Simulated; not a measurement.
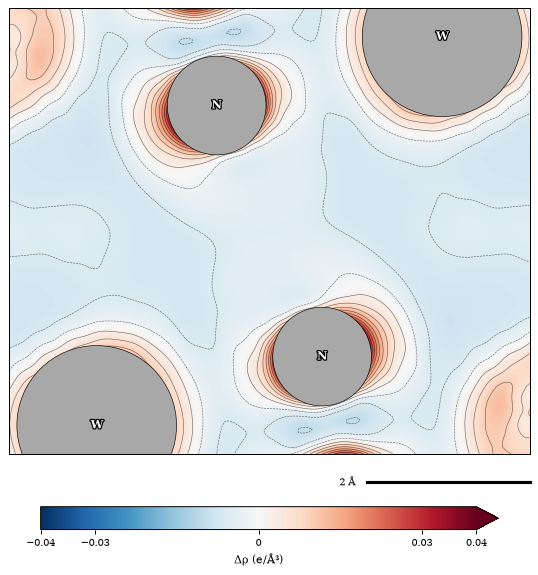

WN2. Difference of the valence pseudo-densities of two functionals at the same geometry, on the (101̄) plane of the calculation cell: one of B3LYP and PBEsol0 less the other.

Space group R-3m.

Both computed with an electronic-structure code (plane waves, PAW), on the same k-point mesh. Grey discs cover the atomic cores.

Q: Which was subtracted from which, and what does the map show?

A: It is B3LYP less PBEsol0. Against PBEsol0, B3LYP gives less density in the space between the atoms (−0.006 e/Å³ on average).

Of two timed runs behind this (inputs of 3 atoms), the shorter took 38 s of wall time and the longer 39 s, on one NVIDIA H100 GPU, with 2 threads of AMD EPYC 7R13 (Zen 3). The hosts were shared, and the program was a development build.
